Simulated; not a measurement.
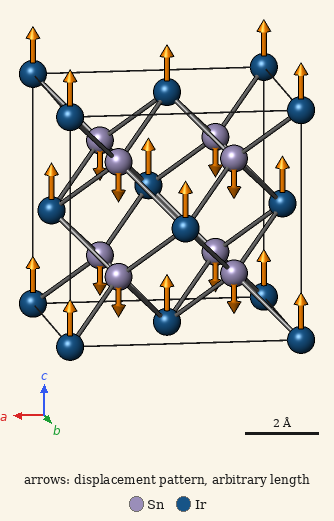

One vibrational mode of crystalline Sn2Ir at the zone centre. The orange arrows give the relative displacements of the atoms. Style: ball-and-stick. Shown: the conventional cell (4 times the calculation's cell), from a free direction. Lengths and directions refer to the drawn axes.

Theory: DFT PBE, scalar-relativistic, plane waves, PAW. (plane-wave cutoff 420 eV; k-point mesh 12 × 12 × 12; occupations fermi dirac; smearing width 0.15 eV; no spin polarisation)

The frequencies depend somewhat on the k-mesh and the smearing.

What mode is this, and where does it lie in the spectrum?

Answer. This is the T₁u mode (triply degenerate; one member of the set is drawn) at 4.01 THz, the lowest optical level, infrared-active by symmetry. The Ir sublattice moves against the Sn sublattice, along c; the kinetic energy is shared as Ir 55 %, Sn 45 %. In this calculation the crystal has no gap, so free carriers would screen its infrared response.

The PBE phonon run behind this needed 6.9 min of wall time on one thread of Intel Xeon 6975P-C (Granite Rapids), with a peak memory of 1.9 GiB. The host was shared, and the program was a development build.
